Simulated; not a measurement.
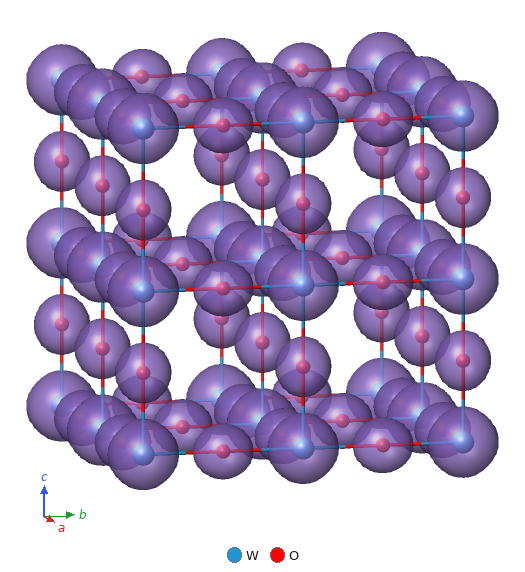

The picture shows: WO₃. Isosurface of the valence charge density (pseudo) at 1.5 e/Å³ (purple), seen slightly off an axis. Sticks mark near contacts.

Space group Pm-3m; a structure from a database of computed crystals, not necessarily the ambient phase; PAW files of the earlier set (soft_1).

Method: DFT PBE+D3(BJ), scalar-relativistic, plane waves, PAW.

The density is the valence pseudo-density of a PAW calculation; it isn't the true density close to the nuclei.

How is the density connected at this value?

At this value the density breaks into separate islands; it holds about 60 % of the electrons treated as valence (semicore included). It bridges none of the near contacts. It is pinched off along the sampled W–O (1.91 Å) contacts. On the grid the lowest density along these lines, outside the cores, is 1 e/Å³ (W–O, 1.91 Å).

Does the calculation make it a metal, or give it a gap?

It is gapped, with a Kohn–Sham gap of 0.65 eV on the k-point mesh, an upper bound to the gap of this method.

Time and hardware: a run of the PBE+D3(BJ) cell relaxation behind this (4 atoms in its input) took 21 s (wall time) on one thread of Arm Neoverse N1, with a peak memory of 0.33 GiB. The host was shared, so the time is rough. The program was a development build.
